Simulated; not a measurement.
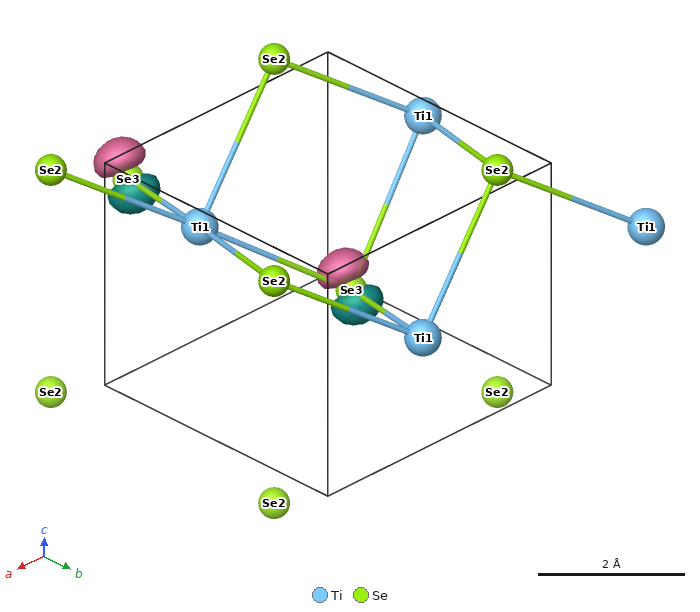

TiSe2: one atom of the 3-atom cell (and its periodic copies) was moved a little. Density after less density before, teal at +3 and pink at −3 e/Å³, seen along [111]; cell a = 3.54 Å, b = 3.54 Å, c = 6.00 Å, α = 90.00°, β = 90.00°, γ = 120.00°. The lobes lie largely inside the PAW sphere, where the density is a smoothed one.

Space group P-3m1.

Computed with DFT PBE, scalar-relativistic, plane waves, PAW.

Find the displaced atom and its direction.

Answer. Se3 moved towards the teal lobe, down and to the right in the picture. In the run the shift was 0.10 Å roughly along [1 2 −1] in the axes of the cell drawn.

How much does the computed force on the atom change?

Answer. The force on it changes by 0.42 eV/Å along the move, against it: a stiffness of about 4.2 eV/Å² for this sublattice shift.

Cost: of two timed runs behind this (inputs of 3 atoms), the shorter took 22 s of wall time and the longer 41 s, on one thread of Intel Xeon 6975P-C (Granite Rapids). The hosts were shared, so the times are rough. The program was a development build.
